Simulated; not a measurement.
# LaCoSi (P4/nmm): relaxation of cell and atoms with PBEsol

Aim: the relaxation of cell and atoms of LaCoSi with PBEsol.

Everything below comes from runs of the program. Logs are shortened: lines on timing, memory, paths and dates and some standing lists are left out, and cuts for length are marked.

## 1. Starting point

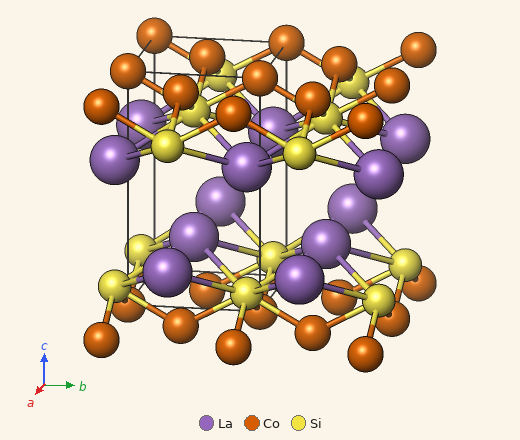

The structure, seen slightly off an axis (lanthanum purple, cobalt orange, silicon yellow).

The cell comes from a database or a generator and needn't be the stable form of this composition.

## 2. Relaxation of cell and atoms, PBEsol, collinear spin, ferromagnetic start

input.yaml reads:

```yaml
crystal:
  lattice:
    - [4.06113066, 0.0, 0.0]
    - [0.0, 4.06113066, 0.0]
    - [0.0, 0.0, 7.30427839]
  atoms:
    - { symbol: La, position: [0.5, 0.0, 0.69518019] }
    - { symbol: La, position: [0.0, 0.5, 0.30481981] }
    - { symbol: Co, position: [0.5, 0.5, 0.0], spin: 2.0 }
    - { symbol: Co, position: [0.0, 0.0, 0.0], spin: 2.0 }
    - { symbol: Si, position: [0.5, 0.0, 0.15400196] }
    - { symbol: Si, position: [0.0, 0.5, 0.84599804] }
hamiltonian:
  xc: pbesol
  pseudopotentials: { kind: paw }
magnetization:
  spin_polarized: true
kpoints:
  mp_grid: { grid: [7, 7, 4] }
scf:
  occupations: { method: fermi_dirac, width: 0.05 }
output:
  forces: true
  stress: true
  eigenvalues: true
relax:
  f_tol: 0.01
  max_steps: 40
  cell: { stress_tol: 0.05 }
```

Potentials or basis: built-in PAW.

Run with:

```bash
> dft run input.yaml --threads 2 --pin off --max-ram 5632MiB --backend cpu --events-out ev --progress --plain --runs-dir out
```

The log of the run:

```text
Warning: RAYON_NUM_THREADS=2 ignored (pool sized by the plan → 2); use --threads N
Engine: dft, aarch64-unknown-linux-gnu
Pseudopotentials: kind: paw
Pseudopotential: La, paw, valence charge 11, recommended cutoff 420 eV (normal), La.paw
Pseudopotential: Co, paw, valence charge 17, recommended cutoff 420 eV (normal), Co.paw
Pseudopotential: Si, paw, valence charge 4, recommended cutoff 420 eV (normal), Si.paw
Functional definition: PBEsol
  exchange = pbesol_x
  correlation = pbesol_c
Crystal: 6 atoms, lattice volume = 120.468 Å³
Basis set: ecut = 420 eV, 2377 PW (Γ), exchange–correlation on 60×60×100 points (8 copies of the dense FFT grid, shifted against one another)
Bands: 41, of which v1, the nominal top of the filled ones, is band 32 counted from 1 (31 counted from 0)
Symmetry: 16 space group operations
Space group: P4/nmm (ITA 129), of the structure as read, at distance tolerance 4.9e-5 Å
Magnetic group: BNS 129.411 (UNI 1071), of the structure as read, at distance tolerance 4.9e-5 Å
k-points: 30 of 196
Non-local potential: La, projectors of the file, l = 0: 3, l = 1: 2, l = 2: 2, l = 3: 3
Non-local potential: Co, projectors of the file, l = 0: 3, l = 1: 2, l = 2: 3, l = 3: 1
Non-local potential: Si, projectors of the file, l = 0: 2, l = 1: 2, l = 2: 2
PAW form: soft (Blöchl's): semilocal exchange-correlation on the pseudo side does not see the compensation charge
PAW frozen core: La, regenerated for the run's functional, and the local potential with it (the file was generated under x = pbe(κ = 0.804, μ = 0.2195149727645171), c = pbe(β = 0.06672455060314922))
PAW frozen core: Co, regenerated for the run's functional, and the local potential with it (the file was generated under x = pbe(κ = 0.804, μ = 0.2195149727645171), c = pbe(β = 0.06672455060314922))
PAW frozen core: Si, regenerated for the run's functional, and the local potential with it (the file was generated under x = pbe(κ = 0.804, μ = 0.2195149727645171), c = pbe(β = 0.06672455060314922))
PAW one-centre angular grid: La, 590 points (default); XC on 64 Gauss nodes
PAW one-centre angular grid: Co, 590 points (default); XC on 64 Gauss nodes
PAW one-centre angular grid: Si, 110 points (default); XC on 64 Gauss nodes
Initial density: superposition of atomic densities (chi_scale 0.1, normalization cell, long waves kept (reshape's long-wave potential 0.10 eV rms))
Starting moments: Σ|m| = 4 μB on 2 of 6 sites
Initial wavefunctions: pseudopotential atomic-orbital guess
Functional: x = pbesol(κ = 0.804, μ = 0.12345679012345678), c = pbesol(β = 0.046)
SCF iter   1: F=—  HF=-23760.945343 eV  |F-HF|=—  |Δ(HF+E_count)|=         —  Δρ=1.22e-1 (↑1.22e-1 ↓8.72e-2)  dr2=4.17e1  dr2_m=4.61e-1  M=2.327 μB ∫|m|=3.932 μB  β_m=0.30  ethr=3.10e-3  ⟨swp⟩=7.0  Hψ=10968  notcnv=0
Mixer restart at iter 1: flushing history
preconditioner: auto → Kerker (q_TF=auto, 2.455 Å⁻¹)  [metal: Δε(μ)=0.016 eV  Ē_g=8.213 eV  σ=0.050 eV  W_gap=0.08  n_scr=36 (ndim 8)  ℏωp=22.4 eV  f_vac=0.000  D(μ)=6.37/eV (n_scr^D=54)]
spin=Collinear: Kerker preconditioning applied to the charge; magnetization (m = ρ↑ − ρ↓) channel mixes plain (no charge-response kernel on spin).
SCF iter   2: F=—  HF=-23751.018776 eV  |F-HF|=—  |Δ(HF+E_count)|=    9.93e0  Δρ=2.68e-2 (↑1.56e-2 ↓2.68e-2)  dr2=7.89e-1  dr2_m=1.40e-1  M=2.542 μB ∫|m|=3.687 μB  β_m=0.29  ethr=3.10e-3  ⟨swp⟩=5.4  Hψ=7794  notcnv=0  defer=70
SCF iter   3: F=—  HF=-23752.234907 eV  |F-HF|=—  |Δ(HF+E_count)|=    1.22e0  Δρ=2.43e-2 (↑1.26e-2 ↓2.43e-2)  dr2=4.17e-1  dr2_m=2.65e-1  M=2.288 μB ∫|m|=3.471 μB  β_m=0.64  ethr=1.23e-3  ⟨swp⟩=3.3  Hψ=4532  notcnv=0  defer=79
SCF iter   4: F=—  HF=-23754.462138 eV  |F-HF|=—  |Δ(HF+E_count)|=    2.23e0  Δρ=4.24e-2 (↑4.84e-3 ↓4.24e-2)  dr2=2.60e0  dr2_m=5.39e-1  M=1.628 μB ∫|m|=2.700 μB  β_m=0.33  ethr=6.51e-4  ⟨swp⟩=3.9  Hψ=5325  notcnv=0  defer=80  recentre
SCF iter   5: F=—  HF=-23754.119848 eV  |F-HF|=—  |Δ(HF+E_count)|=   3.42e-1  Δρ=2.06e-2 (↑1.67e-2 ↓2.06e-2)  dr2=2.55e-1  dr2_m=3.45e-1  M=1.746 μB ∫|m|=2.899 μB  β_m=0.27  ethr=6.51e-4  ⟨swp⟩=3.1  Hψ=4196  notcnv=0  defer=81
SCF iter   6: F=—  HF=-23755.433572 eV  |F-HF|=—  |Δ(HF+E_count)|=         —  Δρ=5.15e-2 (↑5.15e-2 ↓2.35e-2)  dr2=1.55e0  dr2_m=1.48e0  M=0.452 μB ∫|m|=1.200 μB  β_m=1.00  ethr=3.99e-4  ⟨swp⟩=4.3  Hψ=4784  notcnv=0  defer=80
Mixer restart at iter 6: flushing history
SCF iter   7: F=—  HF=-23755.390303 eV  |F-HF|=—  |Δ(HF+E_count)|=   4.33e-2  Δρ=6.87e-2 (↑6.87e-2 ↓5.91e-2)  dr2=1.43e1  dr2_m=3.93e-2  M=0.818 μB ∫|m|=1.175 μB  β_m=0.91  ethr=7.81e-5  ⟨swp⟩=6.6  Hψ=8733  notcnv=0  defer=82
SCF iter   8: F=—  HF=-23714.565345 eV  |F-HF|=—  |Δ(HF+E_count)|=    4.08e1  Δρ=2.58e-1 (↑2.58e-1 ↓2.34e-1)  dr2=2.47e2  dr2_m=2.97e-1  M=0.145 μB ∫|m|=1.189 μB  β_m=0.48  ethr=7.81e-5  ⟨swp⟩=12.8  Hψ=17271  notcnv=0  defer=166  recentre
SCF iter   9: F=—  HF=-23755.367943 eV  |F-HF|=—  |Δ(HF+E_count)|=    4.08e1  Δρ=2.88e-2 (↑2.88e-2 ↓2.41e-2)  dr2=3.45e0  dr2_m=1.23e-2  M=0.790 μB ∫|m|=1.163 μB  β_m=0.51  ethr=7.81e-5  ⟨swp⟩=8.7  Hψ=13688  notcnv=0  defer=105
[... 120 lines left out ...]
relax step   7: F+E_penalty+E_count = -23755.87687098 eV  Δ(F+E_penalty+E_count) = +1.249e-3 eV  max|allowed force component| = 5.826e-4 eV/Å  Δτ_max = 0.0000 Å  P = -0.018 GPa  Ω = 114.425 Å³  stress off target by 2.17e-2 GPa  SCF on the basis re-selected at this cell (its energy is not comparable with the rows above)  (11 SCF iters)
basis re-selected at this cell: Δ(F+E_penalty+E_count) = +1.249e-3 eV, ΔP = -0.016 GPa vs the last step (what re-selecting the basis moved, of the pressure what is left beyond the Pulay correction that the steps carried, after the strain that the cell walked since its last selection, with what the two solves' SCF thresholds leave and, on support functions, any second-order correction that the steps lacked; it is no measure of the basis error at this ecutwfc). The dense FFT grid was sized anew with the basis: this SCF ran on 27×27×50 points, the steps before it on 30×30×50, so part of this shift can come from that change (see relax.cell in the input reference). This SCF's stress stands 2.17e-2 GPa from its target on what of the cell is left free (relax.cell.stress_tol is 5.00e-2 GPa) and its largest allowed force component is 5.83e-4 eV/Å (relax.f_tol is 1.00e-2 eV/Å): within both
SCF converged after 11 iterations
Magnetization: 0.5191 μB (32.2596 up, 31.7404 down)
Absolute magnetization: 0.7767 μB (∫|ρ↑−ρ↓|, with the PAW one-centre terms)
Spin contamination: 0.0421 ħ² per cell (⟨S²⟩ above its minimum at these occupations)
Per-site moments (μB) at R_I (Å): [(-0.01407836078930491, 1.244986705856865), (-0.014078360789305171, 1.2449867058568649), (0.31990542935628835, 0.9497877450635478), (0.31990542935628863, 0.9497877450635478), (-0.0072914865527297715, 0.9497877450635478), (-0.007291486552729817, 0.9497877450635478)]
Free energy (F): -23755.876871 eV
Harris-Foulkes:  -23755.876871 eV  (|F-HF|=3.64e-12)
Internal energy: -23755.851447 eV  (E = F + TS)
E sigma→0 (E₀):  -23755.864159 eV
Entropy (-TS):   -0.025423 eV (-4.237 meV/atom)
Fermi energy:    13.161917 eV
--- Per-component energies (eV) ---
  E_band       = -646.823040
  E_kinetic    = 1389.690883
  E_local      = -10984.609704  (includes V_loc(G=0)·N_el)
  E_nonlocal   = 1157.327890
  E_hartree    = 4855.035936
  E_xc         = -708.442063
  E_vxc        = -806.205633  (∫ρ·V_xc dr)
  E_paw        = -14622.234972  (= ΣΔE_a)
  E_vpaw       = -1113.098286  (= ΣTr[D̂ρ^β])
  E_aug_tail   = 0.000223  (compensation charges beyond the density's cutoff)
  E_ewald      = -4843.398618
  E_core_change = 0.778979  (= ΣΔE_core)
  E_smearing   = -0.025423  (= −TS)
  E_closure    = -0.000000  (closes the sum)
  Σ components = -23755.876871   (vs F -23755.876871, Δ=0.00e0)
--- Forces (eV/Å), atoms counted from 1 ---
  atom   1  La     0.00000000     0.00000000     0.00058258
  atom   2  La     0.00000000     0.00000000    -0.00058258
  atom   3  Co     0.00000000     0.00000000     0.00000000
  atom   4  Co     0.00000000     0.00000000    -0.00000000
  atom   5  Si     0.00000000     0.00000000     0.00019816
  atom   6  Si     0.00000000     0.00000000    -0.00019816
  max |Σ_I F_I| component: 1.08e-19 eV/Å
--- Stress (GPa, compression-positive) ---
       -0.021733       0.000000       0.000000
        0.000000      -0.021733       0.000000
        0.000000       0.000000      -0.011121
  P = ⅓ Tr σ = -0.0182 GPa (-0.182 kbar)
--- Band table (eV; the first three rows and the last of 60) ---
  k-point 0 ↑: bands = ["-81.5814", "-81.5743", "-45.1194", "-45.1194", "-45.0760", "-45.0760", "-44.8496", "-44.8405", "-19.1184", "-19.0212", "-3.3199", "-2.7943", "-2.7943", "-2.7429", "-2.5804", "-2.5804", "3.5235", "5.4572", "8.7793", "9.7400", "9.9782", "9.9782", "9.9894", "10.6098", "10.9120", "10.9120", "12.1218", "12.1648", "12.1648", "12.3253", "12.5157", "12.9815", "13.1159", "13.1912", "14.4905", "14.8453", "14.8453", "15.0701", "15.1590", "15.1590", "15.5240"]
  k-point 1 ↑: bands = ["-81.5815", "-81.5743", "-45.1194", "-45.1194", "-45.0760", "-45.0760", "-44.8496", "-44.8405", "-19.1165", "-19.0230", "-3.2655", "-2.8157", "-2.7940", "-2.7940", "-2.5807", "-2.5807", "3.6611", "5.4162", "8.6761", "9.4198", "9.9691", "9.9691", "9.9898", "10.7020", "10.9044", "10.9044", "12.1038", "12.1706", "12.2211", "12.2211", "12.3813", "12.5157", "13.5417", "13.7771", "14.9136", "14.9136", "14.9313", "15.0487", "15.1432", "15.1432", "15.5077"]
  k-point 2 ↑: bands = ["-81.5815", "-81.5743", "-45.1194", "-45.1194", "-45.0760", "-45.0760", "-44.8496", "-44.8405", "-19.1146", "-19.0250", "-3.1854", "-2.9137", "-2.7937", "-2.7937", "-2.5811", "-2.5811", "3.8181", "5.3510", "8.6409", "9.0765", "9.9602", "9.9602", "9.9903", "10.8230", "10.8969", "10.8969", "11.9590", "12.0851", "12.1759", "12.2803", "12.2803", "12.5157", "13.8517", "14.0738", "14.9203", "14.9203", "15.0192", "15.2963", "15.2963", "15.3355", "15.3355"]
  k-point 29 ↓: bands = ["-81.1945", "-81.1941", "-44.6962", "-44.6940", "-44.6454", "-44.6432", "-44.5800", "-44.5796", "-19.0097", "-19.0052", "-3.3018", "-3.2922", "-3.0679", "-2.9984", "-2.8806", "-2.8257", "5.3232", "5.4225", "8.2107", "8.3242", "10.2134", "10.4170", "10.8731", "10.9925", "11.3622", "11.4320", "11.6457", "11.6586", "11.7410", "12.0005", "12.1057", "12.3653", "13.5378", "13.6287", "14.0791", "14.2292", "15.2629", "15.3446", "15.4384", "15.4425", "15.5178"]
--- Relaxed structure (6 steps of the walk, 6 accepted, 1 SCFs on fresh bases) ---
  F+E_penalty+E_count = -23755.87687098 eV   max|allowed force component| = 5.826e-4 eV/Å   (the final SCF, on the basis selected at the relaxed cell)
  cell:  # Å, volume = 114.4250 Å³
    - [3.984328913332777, 1.4252997538368913e-33, 0.0]
    - [1.3461164341792863e-33, 3.984328913332777, 0.0]
    - [0.0, 0.0, 7.207932519154019]
  atoms:
    - { symbol: La, position: [0.49999999999999994, -9.447648653303729e-36, 0.685448112215561] }
    - { symbol: La, position: [-7.286421837188492e-35, 0.49999999999999994, 0.31455188778443893] }
    - { symbol: Co, position: [0.49999999999999994, 0.49999999999999994, -1.7812062157485826e-19] }
    - { symbol: Co, position: [3.383863700660419e-35, -5.557440384296308e-37, -1.7812062157485826e-19] }
    - { symbol: Si, position: [0.49999999999999994, -3.519712243387658e-36, 0.16017011216175442] }
    - { symbol: Si, position: [5.162244623635237e-35, 0.49999999999999994, 0.8398298878382455] }
```

It took 3.8 min on 2 threads of Arm Neoverse N1, shared host; peak memory 0.58 GiB.

What came out:

| Property | Result |
| --- | --- |
| Free energy | -23755.8769 eV |
| Relaxed volume | 19.07 Å³/atom |
| Relaxed cell | a = 3.984 Å, b = 3.984 Å, c = 7.208 Å, α = 90.00°, β = 90.00°, γ = 90.00° |
| Space group after relaxing | P4/nmm (No. 129) |
| Energy gained by relaxing | 9.7 meV/atom |
| Ionic steps | 7 |
| Pressure after relaxing | 0.0 GPa |
| Band gap on the k mesh | none (metal or under the smearing width) |
| Net moment | 0.52 μB per cell |
| Absolute moment | 0.78 μB per cell |
| Site moments | La -0.01; Co +0.32; Si -0.01 μB |

The path:
| step | energy change (eV) | largest force (eV/Å) | volume (Å³) |
| --- | --- | --- | --- |
| 1 | 0.0000 | 0.0883 | 120.47 |
| 2 | -0.0214 | 0.1681 | 110.36 |
| 3 | -0.0558 | 0.0714 | 115.22 |
| 4 | -0.0580 | 0.0350 | 114.68 |
| 5 | -0.0591 | 0.0094 | 114.30 |
| 6 | -0.0592 | 0.0007 | 114.43 |
| 7 | -0.0580 | 0.0006 | 114.43 |

Final structure:
```yaml
crystal:
  lattice:
    - [3.98433, 0.00000, 0.00000]
    - [0.00000, 3.98433, 0.00000]
    - [0.00000, 0.00000, 7.20793]
  atoms:
    - { symbol: La, position: [0.50000, 0.00000, 0.68545] }
    - { symbol: La, position: [0.00000, 0.50000, 0.31455] }
    - { symbol: Co, position: [0.50000, 0.50000, 0.00000] }
    - { symbol: Co, position: [0.00000, 0.00000, 0.00000] }
    - { symbol: Si, position: [0.50000, 0.00000, 0.16017] }
    - { symbol: Si, position: [0.00000, 0.50000, 0.83983] }
```

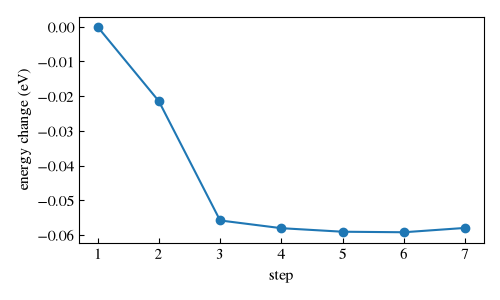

Energy along the run.

Caveat: the plane-wave basis is chosen anew once the cell has moved, so the energies of steps on either side of that aren't comparable.

## 3. For comparison

An earlier run on the cell as given: functional PBEsol; potentials or basis built-in PAW; cutoff 420 eV (not typed: the program's choice for these potentials); k mesh 7 × 7 × 4; occupations fermi-dirac, width 0.05 eV; collinear spin, ferromagnetic start; starting moments [0.0, 0.0, 2.0, 2.0, 0.0, 0.0] μB.

* Pressure: -2.7 GPa
* Largest force: 0.088 eV/Å
* Band gap on the k mesh: none (metal or under the smearing width)
* Net moment: 0.74 μB per cell
* Absolute moment: 1.09 μB per cell
* Site moments: La -0.02; Co +0.45; Si -0.01 μB
